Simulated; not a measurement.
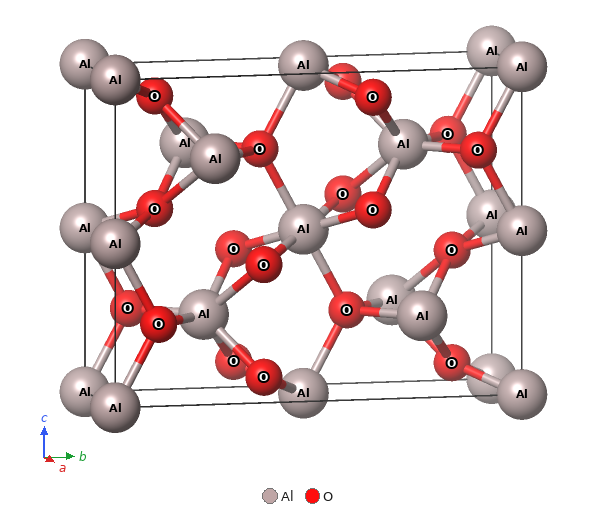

Ball-and-stick drawing of the structure, looking slightly off an axis. The conventional unit cell is outlined; an atom on or near a face, edge or corner is repeated at each equivalent position.

The composition is Al2O3.

Which atoms are bonded to O?

Four Al.

Which atoms are bonded to Al?

Each Al has six O. Not all metal-metal contacts are counted.

Is the bonded network molecular, chain-like, layered or three-dimensional?

The bonds build a three-dimensional framework.

The structure comes from a structure listed in the Materials Project. Earlier steps of the study, as a rule a relaxation of our own, may have changed the cell and positions, so they can lie some per cent off the listed ones. It was run through an electronic-structure code as a DFT input.

The r2SCAN single point behind this (10 atoms in its input) took 4.8 s of wall time on 2 threads of AMD EPYC 9R45 (Zen 5), with a peak memory of 0.85 GiB. The host was shared, and the program was a development build.
